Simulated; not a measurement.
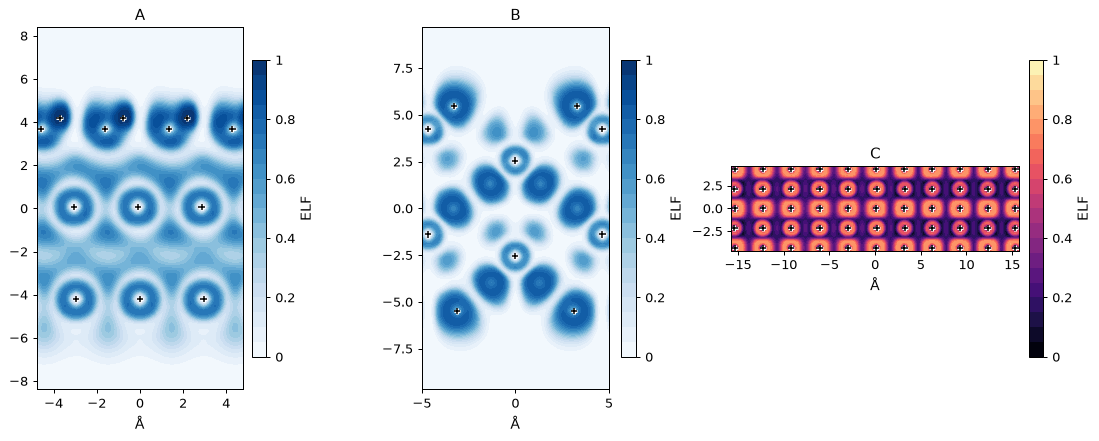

The ELF of 3 systems, each on a plane through atoms (crosses mark nuclei in the plane).

These are results of an electronic-structure code, DFT PBEsol, scalar-relativistic, plane waves, PAW, not measurements.

System 1: TiO₂ (slab), the (110) plane of the calculation cell, a cut from vacuum to vacuum. Computed without spin polarisation.

```yaml
crystal:
  lattice:
    - [5.33253, 0.00000, 0.00000]
    - [-2.66627, 4.77317, 0.00000]
    - [0.00000, 0.00000, 25.66506]
  atoms:
    - { symbol: Ti, position: [0.50000, 0.00000, 0.30342] }
    - { symbol: O, position: [0.29419, 0.62485, 0.28654] }
    - { symbol: O, position: [0.70581, 0.37515, 0.28654] }
    - { symbol: Ti, position: [0.00000, 0.50000, 0.33508] }
    - { symbol: O, position: [0.79574, 0.07269, 0.34494] }
    - { symbol: O, position: [0.20426, 0.92731, 0.34494] }
    - { symbol: Ti, position: [0.00000, 0.00000, 0.40024] }
    - { symbol: O, position: [0.79138, 0.58757, 0.39410] }
    - { symbol: O, position: [0.20862, 0.41243, 0.39410] }
    - { symbol: Ti, position: [0.50000, 0.50000, 0.44586] }
    - { symbol: O, position: [0.29302, 0.08357, 0.44848] }
    - { symbol: O, position: [0.70698, 0.91643, 0.44848] }
    - { symbol: Ti, position: [0.50000, 0.00000, 0.50000] }
    - { symbol: O, position: [0.29298, 0.58596, 0.50000] }
    - { symbol: O, position: [0.70702, 0.41404, 0.50000] }
    - { symbol: Ti, position: [0.00000, 0.50000, 0.55414] }
    - { symbol: O, position: [0.79054, 0.08357, 0.55152] }
    - { symbol: O, position: [0.20946, 0.91643, 0.55152] }
    - { symbol: Ti, position: [0.00000, 0.00000, 0.59976] }
    - { symbol: O, position: [0.79619, 0.58757, 0.60590] }
    - { symbol: O, position: [0.20381, 0.41243, 0.60590] }
    - { symbol: Ti, position: [0.50000, 0.50000, 0.66492] }
    - { symbol: O, position: [0.27695, 0.07269, 0.65506] }
    - { symbol: O, position: [0.72305, 0.92731, 0.65506] }
    - { symbol: Ti, position: [0.50000, 0.00000, 0.69658] }
    - { symbol: O, position: [0.33067, 0.62485, 0.71346] }
    - { symbol: O, position: [0.66933, 0.37515, 0.71346] }
```

System 2: TaTiC₂ (interface cell), the (110) plane of the calculation cell. Computed pressure about 12 GPa in this cell; computed without spin polarisation.

System 3: Ta₄HO (slab), the (010) plane of the calculation cell, a cut from vacuum to vacuum. Relaxed with some atoms held in place (force components of up to 0.6 eV/Å remain on those); computed without spin polarisation.

```
CELL_PARAMETERS angstrom
2.95259 0.00000 0.00000
0.00000 2.95259 0.00000
0.00000 0.00000 26.14339
ATOMIC_POSITIONS crystal
Ta 0.50000 0.50000 0.32513
Ta 0.00000 0.00000 0.40499
Ta 0.46769 0.49929 0.48854
Ta 0.94650 0.99778 0.56621
O 0.95322 0.49822 0.62634
H 0.23879 0.49841 0.64566
```

Question: Which map belongs to which system?

Answer: Panel A is system 3, Ta₄HO: the plane holds Ta, O and H. O–H (0.98 Å): the ELF climbs to about 1 towards the hydrogen, as it does in any bond to H; an ordinary covalent bond to hydrogen. Panel B is system 1, TiO₂: the plane holds O and Ti. Ti–O (1.85 Å): the ELF peaks at about 0.80 in the valence shell of O, 0.6 Å from its nucleus, and is about 0.25 at the midpoint: no localised pair shows between them. Panel C is system 2, TaTiC₂: the plane holds Ti, C and Ta. Ta–C (2.15 Å): the ELF peaks at about 0.75 in the valence shell of C, 0.7 Å from its nucleus, and is about 0.25 at the midpoint.

Wall-clock times: PBEsol cell relaxation (20 atoms), 5.7 min on 2 threads; PBEsol relaxation (2 runs, 6 to 27 atoms), 10 to 16 min each on 2 to 4 threads. They ran on Arm Neoverse V1. Launch command of the longest: `dft run input.yaml --threads 2 --pin off --max-ram 5120MiB --backend cpu --events-out ev --progress --plain --runs-dir out`. The times give a sense of scale, and aren't a controlled comparison. The hosts were shared, and the program was a development build.
